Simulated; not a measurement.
## HfO2: geometry relaxation (part 2 of 2)

The same run, continued: HfO2 (P4₂/mnm, 6 atoms in the cell); DFT PBEsol, scalar-relativistic, plane waves, PAW, no spin polarisation; cutoff 420 eV, 6×6×8 k-mesh, Gaussian smearing of 0.02 eV. The structure derives from a Materials Project entry.

Geometry of the input (Å; fractional positions):
```
4.8135  0.0000  0.0000
0.0000  4.8135  0.0000
0.0000  0.0000  3.2054
Hf 0.0000  0.0000  0.0000
Hf 0.5000  0.5000  0.5000
O  0.1950  0.8050  0.5000
O  0.3050  0.3050  0.0000
O  0.6950  0.6950  0.0000
O  0.8050  0.1950  0.5000
```

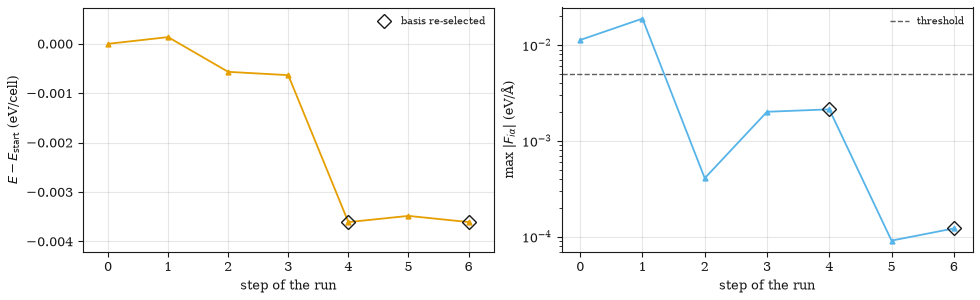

**Figure 1.** Progress of the relaxation, step by step (the first geometry is step 0 here and step 1 in the log). The atoms keep their places relative to the cell (all moves are under 0.005 Å). Over 4 geometry steps the energy falls by 3.5 meV per cell of the calculation. Largest force component: 0.011 eV/Å at the start, 0.00012 eV/Å at the end. Pressure: 1.83 GPa at the start and 0.00 GPa at the end. The energy change given includes the shifts at the re-selections in mid-walk, which come without any move. A last SCF at the same geometry on a re-selected plane-wave basis shifts the energy by −0.1 meV per cell of the calculation.

```
basis re-selected at this cell: Δ(F+E_penalty+E_count) = -1.254e-4 eV, ΔP = +0.001 GPa vs the last step (what re-selecting the basis moved, of the pressure what is left beyond the Pulay correction that the steps carried, after the strain that the cell walked since its last selection, with what the two solves' SCF thresholds leave and, on support functions, any second-order correction that the steps lacked; it is no measure of the basis error at this ecutwfc). This SCF's stress stands 5.05e-3 GPa from its target on what of the cell is left free (relax.cell.stress_tol is 5.00e-2 GPa) and its largest allowed force component is 1.22e-4 eV/Å (relax.f_tol is 5.00e-3 eV/Å): within both
SCF converged after 5 iterations
Free energy (F): -33450.230509 eV
Harris-Foulkes:  -33450.230509 eV  (|F-HF|=0.00e0)
Internal energy: -33450.230509 eV  (E = F + TS)
E sigma→0 (E₀):  -33450.230509 eV
Fermi energy:    14.322106 eV
--- Per-component energies (eV) ---
  E_band       = -124.261537
  E_kinetic    = 1540.719624
  E_local      = -12997.845611  (includes V_loc(G=0)·N_el)
  E_nonlocal   = -2280.616115
  E_hartree    = 5909.744472
  E_xc         = -885.645855
  E_vxc        = -904.383928  (∫ρ·V_xc dr)
  E_paw        = -14224.155149  (= ΣΔE_a)
  E_vpaw       = 2698.364785  (= ΣTr[D̂ρ^β])
  E_aug_tail   = 0.009963  (compensation charges beyond the density's cutoff)
  E_ewald      = -10515.085174
  E_core_change = 2.643335  (= ΣΔE_core)
  E_smearing   = -0.000000  (= −TS)
  E_closure    = -0.000000  (closes the sum)
  Σ components = -33450.230509   (vs F -33450.230509, Δ=0.00e0)
--- Forces (eV/Å), atoms counted from 1 ---
  atom   1  Hf     0.00000000     0.00000000     0.00000000
  atom   2  Hf     0.00000000     0.00000000     0.00000000
  atom   3  O     -0.00012176     0.00012176     0.00000000
  atom   4  O      0.00012176     0.00012176     0.00000000
  atom   5  O     -0.00012176    -0.00012176     0.00000000
  atom   6  O      0.00012176    -0.00012176     0.00000000
  max |Σ_I F_I| component: 0.00e0 eV/Å
--- Stress (GPa, compression-positive) ---
        0.005048       0.000000       0.000000
        0.000000       0.005048       0.000000
        0.000000       0.000000       0.000937
  P = ⅓ Tr σ = 0.0037 GPa (0.037 kbar)
--- Band table (eV; the first three rows and the last of 50) ---
  k-point 0: bands = ["-47.9130", "-47.9032", "-16.9107", "-16.9107", "-16.6166", "-16.6166", "-16.4997", "-16.4383", "-5.2110", "-4.4097", "-3.2911", "-3.2911", "2.2028", "2.2028", "2.2108", "2.2443", "2.2443", "2.2462", "2.2514", "2.2514", "2.2744", "2.2813", "2.2980", "2.3024", "2.3905", "2.3905", "6.8120", "7.3281", "7.9953", "8.8291", "8.8291", "10.5572", "10.5572", "10.8091", "11.7351", "11.9809", "11.9809", "12.3754", "16.2688", "16.4489", "17.5711", "17.9338", "17.9338", "18.5267", "20.2558", "20.7158"]
  k-point 1: bands = ["-47.9096", "-47.9005", "-16.8843", "-16.8843", "-16.6144", "-16.6144", "-16.5955", "-16.5412", "-5.0236", "-4.2748", "-3.3983", "-3.3983", "2.2076", "2.2076", "2.2163", "2.2463", "2.2468", "2.2468", "2.2520", "2.2520", "2.2716", "2.2772", "2.2923", "2.2958", "2.3759", "2.3759", "7.0741", "7.5260", "8.1592", "8.8074", "8.8074", "10.3507", "10.7456", "10.7456", "11.1726", "11.7820", "11.7820", "12.2730", "16.5965", "16.9409", "17.4536", "17.8797", "17.8797", "18.9012", "20.0353", "21.0072"]
  k-point 2: bands = ["-47.9010", "-47.8940", "-16.8175", "-16.8162", "-16.8162", "-16.7798", "-16.6126", "-16.6126", "-4.5616", "-3.9715", "-3.6528", "-3.6528", "2.2205", "2.2205", "2.2352", "2.2419", "2.2499", "2.2499", "2.2562", "2.2562", "2.2647", "2.2677", "2.2702", "2.3003", "2.3427", "2.3427", "7.7610", "8.0001", "8.6354", "8.8576", "8.8576", "9.4263", "10.1241", "11.0415", "11.0415", "11.3165", "11.3165", "11.9002", "17.2368", "17.2997", "17.8235", "17.9664", "17.9664", "19.4498", "19.9087", "21.6965"]
  k-point 49: bands = ["-47.8869", "-47.8869", "-17.1029", "-17.1029", "-16.6834", "-16.6834", "-16.6523", "-16.6523", "-4.0608", "-4.0608", "-3.6552", "-3.6552", "2.2383", "2.2383", "2.2506", "2.2506", "2.2517", "2.2517", "2.2575", "2.2575", "2.2582", "2.2582", "2.2945", "2.2945", "2.3065", "2.3065", "8.2572", "8.2572", "8.3365", "8.3365", "9.2955", "9.2955", "10.3690", "10.3690", "11.3052", "11.3052", "11.9065", "11.9065", "17.4629", "17.4629", "18.1777", "18.1777", "18.7999", "18.7999", "21.6330", "21.6330"]
--- Relaxed structure (5 steps of the walk, 5 accepted, 2 SCFs on fresh bases) ---
  F+E_penalty+E_count = -33450.23050946 eV   max|allowed force component| = 1.218e-4 eV/Å   (the final SCF, on the basis selected at the relaxed cell)
  cell:  # Å, volume = 74.8830 Å³
    - [4.83012480884262, 4.617694395494935e-34, 0.0]
    - [4.479852771748817e-34, 4.83012480884262, 0.0]
    - [0.0, 0.0, 3.2097164562096285]
  atoms:
    - { symbol: Hf, position: [2.1585539854485824e-20, -4.2232577976167865e-21, 0.0] }
    - { symbol: Hf, position: [0.5, 0.5, 0.49999999999999994] }
    - { symbol: O, position: [0.1949699034812261, 0.8050300965187738, 0.49999999999999994] }
    - { symbol: O, position: [0.30503009651877394, 0.30503009651877394, 0.0] }
    - { symbol: O, position: [0.6949699034812261, 0.6949699034812261, 0.0] }
    - { symbol: O, position: [0.8050300965187738, 0.1949699034812261, 0.49999999999999994] }
```

## Trajectory as extended XYZ (Å, eV, eV/Å), 7 frames, from step=1 to step=7
```
6
Lattice="4.8135 0.0000 0.0000 0.0000 4.8135 0.0000 0.0000 0.0000 3.2054" Properties=species:S:1:pos:R:3:forces:R:3 step=1 energy=-33450.22690 pressure_GPa=1.83
Hf    0.0000    0.0000    0.0000    0.0000   0.0000   0.0000
Hf    2.4068    2.4068    1.6027    0.0000   0.0000   0.0000
O     0.9384    3.8751    1.6027    0.0113  -0.0113   0.0000
O     1.4683    1.4683    0.0000   -0.0113  -0.0113   0.0000
O     3.3452    3.3452    0.0000    0.0113   0.0113   0.0000
O     3.8751    0.9384    1.6027   -0.0113   0.0113   0.0000
6
Lattice="4.8333 0.0000 0.0000 0.0000 4.8333 0.0000 0.0000 0.0000 3.2094" Properties=species:S:1:pos:R:3:forces:R:3 step=2 energy=-33450.22677 pressure_GPa=-0.36
Hf    0.0000    0.0000    0.0000    0.0000   0.0000   0.0000
Hf    2.4167    2.4167    1.6047    0.0000   0.0000   0.0000
O     0.9432    3.8901    1.6047   -0.0189   0.0189   0.0000
O     1.4735    1.4735    0.0000    0.0189   0.0189   0.0000
O     3.3599    3.3599    0.0000   -0.0189  -0.0189   0.0000
O     3.8901    0.9432    1.6047    0.0189  -0.0189   0.0000
6
Lattice="4.8286 0.0000 0.0000 0.0000 4.8286 0.0000 0.0000 0.0000 3.2110" Properties=species:S:1:pos:R:3:forces:R:3 step=3 energy=-33450.22747 pressure_GPa=-0.04
Hf    0.0000    0.0000    0.0000    0.0000   0.0000   0.0000
Hf    2.4143    2.4143    1.6055    0.0000   0.0000   0.0000
O     0.9413    3.8872    1.6055   -0.0004   0.0004   0.0000
O     1.4730    1.4730    0.0000    0.0004   0.0004   0.0000
O     3.3556    3.3556    0.0000   -0.0004  -0.0004   0.0000
O     3.8872    0.9413    1.6055    0.0004  -0.0004   0.0000
6
Lattice="4.8292 0.0000 0.0000 0.0000 4.8292 0.0000 0.0000 0.0000 3.2097" Properties=species:S:1:pos:R:3:forces:R:3 step=4 energy=-33450.22754 pressure_GPa=0.01
Hf    0.0000    0.0000    0.0000    0.0000   0.0000   0.0000
Hf    2.4146    2.4146    1.6048    0.0000   0.0000   0.0000
O     0.9417    3.8876    1.6048   -0.0020   0.0020   0.0000
O     1.4730    1.4730    0.0000    0.0020   0.0020   0.0000
O     3.3563    3.3563    0.0000   -0.0020  -0.0020   0.0000
O     3.8876    0.9417    1.6048    0.0020  -0.0020   0.0000
6
Lattice="4.8292 0.0000 0.0000 0.0000 4.8292 0.0000 0.0000 0.0000 3.2097" Properties=species:S:1:pos:R:3:forces:R:3 step=5 energy=-33450.23051 pressure_GPa=0.08
Hf    0.0000    0.0000    0.0000    0.0000   0.0000   0.0000
Hf    2.4146    2.4146    1.6048    0.0000   0.0000   0.0000
O     0.9417    3.8876    1.6048   -0.0021   0.0021   0.0000
O     1.4730    1.4730    0.0000    0.0021   0.0021   0.0000
O     3.3563    3.3563    0.0000   -0.0021  -0.0021   0.0000
O     3.8876    0.9417    1.6048    0.0021  -0.0021   0.0000
6
Lattice="4.8301 0.0000 0.0000 0.0000 4.8301 0.0000 0.0000 0.0000 3.2097" Properties=species:S:1:pos:R:3:forces:R:3 step=6 energy=-33450.23038 pressure_GPa=0.00
Hf    0.0000    0.0000    0.0000    0.0000   0.0000   0.0000
Hf    2.4151    2.4151    1.6049    0.0000   0.0000   0.0000
O     0.9417    3.8884    1.6049   -0.0001   0.0001   0.0000
O     1.4733    1.4733    0.0000    0.0001   0.0001   0.0000
O     3.3568    3.3568    0.0000   -0.0001  -0.0001   0.0000
O     3.8884    0.9417    1.6049    0.0001  -0.0001   0.0000
6
Lattice="4.8301 0.0000 0.0000 0.0000 4.8301 0.0000 0.0000 0.0000 3.2097" Properties=species:S:1:pos:R:3:forces:R:3 step=7 energy=-33450.23051 pressure_GPa=0.00
Hf    0.0000    0.0000    0.0000    0.0000   0.0000   0.0000
Hf    2.4151    2.4151    1.6049    0.0000   0.0000   0.0000
O     0.9417    3.8884    1.6049   -0.0001   0.0001   0.0000
O     1.4733    1.4733    0.0000    0.0001   0.0001   0.0000
O     3.3568    3.3568    0.0000   -0.0001  -0.0001   0.0000
O     3.8884    0.9417    1.6049    0.0001  -0.0001   0.0000
```

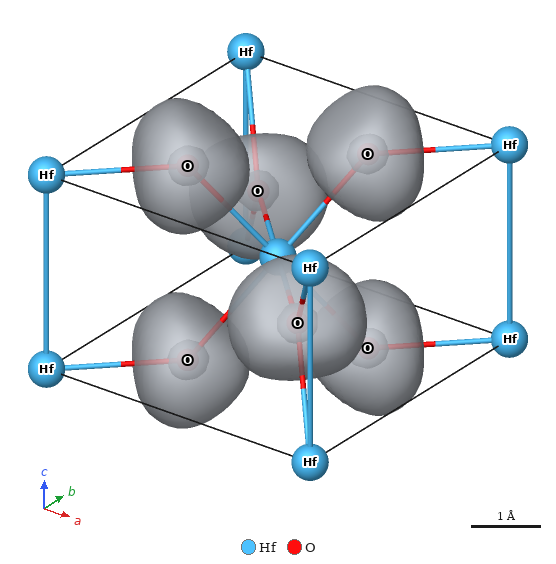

**Figure 2.** Isosurface of the electron localisation function at 0.6 (grey), seen at an oblique angle. Core shells and regions of very low density are left out. Sticks mark near contacts. The outline is the cell set on symmetry axes. Profiles from the grid: Hf–O (2.08 Å): the ELF peaks at about 0.85 in the valence shell of O, 0.6 Å from its nucleus, and drops to about 0.20 between the two atoms. Hf–Hf (3.21 Å): the ELF is about 0.10 at the midpoint. The plotted fields are those of the smooth pseudo-waves, so they aren't physical inside the PAW spheres.

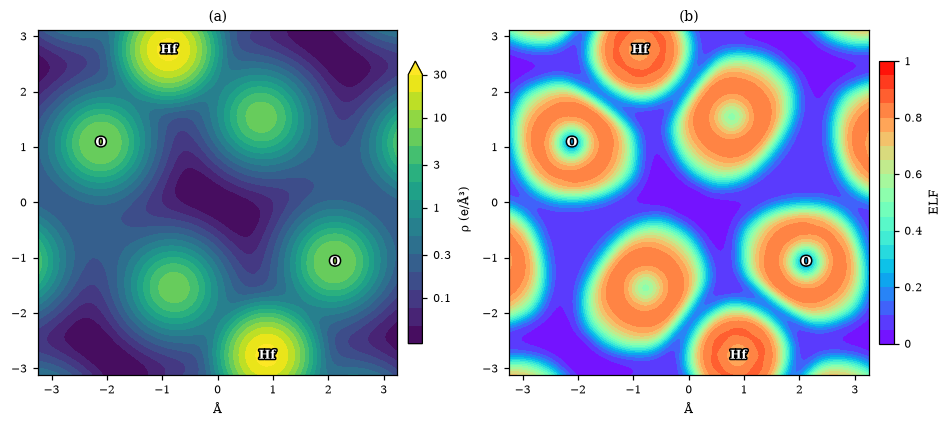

**Figure 3.** (a) valence pseudo-density; (b) ELF on the (111) plane of the conventional cell. Atoms in the plane: Hf and O. Hf–O (2.08 Å): ρ at the midpoint is about 0.77 e/Å³; the ELF peaks at about 0.85 in the valence shell of O, 0.6 Å from its nucleus, and drops to about 0.20 between the two atoms. Away from the nuclei the density in this plane falls to 0.03 e/Å³ at its lowest. The strong features right at Hf lie inside the PAW spheres (semicore, d or f shells) and say nothing about bonding.

## Summary

| quantity | value |
| --- | --- |
| outcome | converged |
| space group (tolerance 0.01 Å) | P4₂/mnm (136) |
| electrons treated | 76 |
| free energy | −33450.2305 eV |
| Fermi energy | 14.322 eV |
| gap on the k-point mesh | 3.89 eV |
| pressure | 0.00 GPa |
| final volume | 74.88 Å³ |
| largest force (length of the vector) at the end | under 0.001 eV/Å |
| final cell | a = 4.830 Å, b = 4.830 Å, c = 3.210 Å, α = 90.00°, β = 90.00°, γ = 90.00° |
| wall time | 14 s (CPU time 54 s) |
| peak memory | 0.55 GiB |

## Remarks

Spin–orbit coupling is left out, which matters for Hf.
